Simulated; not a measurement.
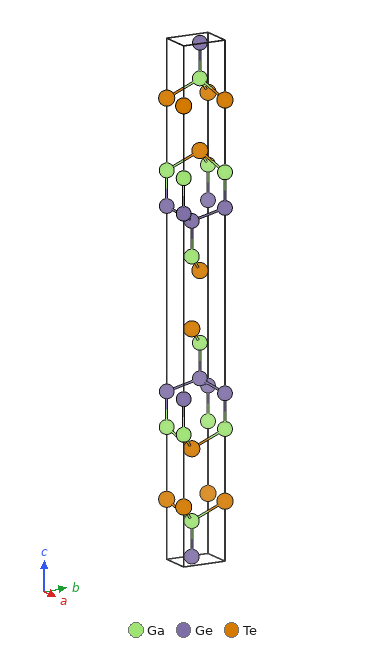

The figure gives a ball-and-stick picture of the atoms, viewed slightly off an axis. Lines trace the edges of the conventional unit cell.

Contacts drawn as bonds: Ga–Ge up to 3.06 Å, Ga–Te up to 3.35 Å, Ge–Ge up to 2.78 Å (cut-off distances).

The composition is GaGeTe.

Which atoms are bonded to Te?

Three Ga in a trigonal pyramidal arrangement.

What lies around Ga?

Each Ga has three Te and one Ge in a distorted tetrahedral arrangement.

Is the bonded network molecular, chain-like, layered or three-dimensional?

The contacts within bonding distance build GaGeTe layers parallel to (001).

The cell started as a structure listed in the Materials Project. The cell was then strained or its atoms displaced on purpose. A calculation with the program used it as input.

Time and hardware: the r2SCAN single point behind this (6 atoms in its input) took 26 s of wall time on 4 threads of Arm Neoverse V1, with a peak memory of 1.2 GiB. The host was shared with other jobs. The program was a development build.
